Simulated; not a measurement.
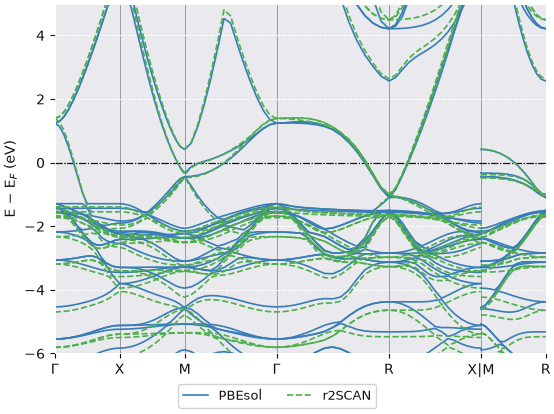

Band structures of AuCu3, space group Pm-3m, 4 atoms in the cell (cubic a = 3.740 Å), by two methods on the same cell. Each is counted from its own Fermi level.

What changes from one method to the other?

Both give a metal. Levels within 1 eV of the Fermi level in either run differ by 0.03 eV on average and by 0.13 eV at most (between Γ and X). Filled levels 1 to 5 eV under it lie 0.13 eV deeper on average in r2SCAN than in PBEsol.

Settings. PBEsol: built-in PAW, no spin polarisation, no spin-orbit coupling, 7×7×7 k mesh, 420 eV cutoff, Fermi-Dirac smearing of 0.05 eV. r2SCAN: built-in PAW, no spin polarisation, no spin-orbit coupling, 7×7×7 k mesh, 500 eV cutoff, Fermi-Dirac smearing of 0.05 eV.

Bands are joined in order of energy. The cell is at −4 GPa in PBEsol and −1 GPa in r2SCAN. Spin-orbit coupling is left out, which matters for Au. The PAW data sets were made with another functional.

Wall times with 4 atoms in the input: PBEsol band structure, 4.2 s; r2SCAN band structure, 8.3 s. They ran on 2 threads of Arm Neoverse V2. This isn't a like-for-like benchmark. The hosts were shared with other jobs. The program was a development build.
